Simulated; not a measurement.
System: MnO2, space group R-3m (No. 166), 3 atoms in the primitive cell.

Space group R-3m:H (No. 166). a = 2.857 Å, b = 2.857 Å, c = 13.752 Å, α = 90.00°, β = 90.00°, γ = 120.00°
| atom | site | symmetry | x | y | z |
| --- | --- | --- | --- | --- | --- |
| Mn | 3a | -3m | 0.0000 | 0.0000 | 0.0000 |
| O | 6c | 3m | 0.6667 | 0.3333 | 0.0690 |

r2SCAN, all-electron LAPW, collinear spin, ferromagnetic start, no spin-orbit coupling, 11×11×11 k mesh, Fermi-Dirac smearing of 0.05 eV.

What will the band structure and density of states look like? The path is Γ–L–B1.

The bands leave a gap. The gap along this path is 2.30 eV and indirect, from the valence-band top between Γ and L to the conduction-band bottom at Γ; the smallest direct gap within one spin is 2.55 eV, at Γ. The top filled level has spin up and the bottom empty one spin down. Points of the k mesh that the path doesn't sample narrow it to 1.99 eV. The two spin channels differ: the cell has a net moment of 3.0 μB, with spin up in the majority.

The run ends ferromagnetic, with 3.00 μB a cell. A cell with one magnetic atom can't hold antiferromagnetic order, which such compounds often take. LDA, GGA and most meta-GGA functionals understate gaps. Most measured crystals of this composition in the Crystallography Open Database have another space group (No. 136). In reduced coordinates of the cell that was run, L is (0.5, 0, 0) and B1 is (0.5, 0.188, −0.188).

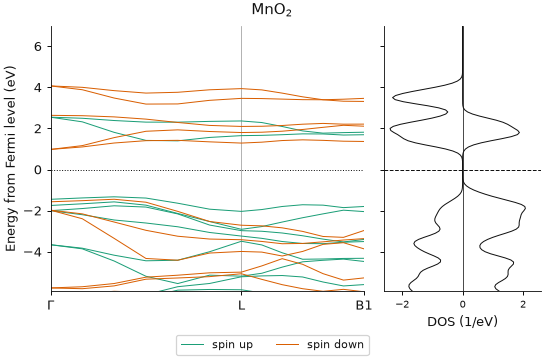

Band structure and density of states. Energies are counted from the Fermi level. Spin-down states are drawn negative. The DOS curve is built from the levels of the k mesh with Gaussians 0.55 eV wide, which also blur the band edges; ripples of that width can come from the mesh.

Time and hardware: the r2SCAN band structure behind this (3 atoms in its input) took 20 s on 4 threads of Intel Xeon 6975P-C (Granite Rapids), with a peak memory of 1.1 GiB. Command: `dft run input.yaml --threads 4 --pin off --max-ram 12288MiB --backend cpu --events-out ev --progress --plain --runs-dir out`. The host was shared, so the time is rough. The program was a development build.
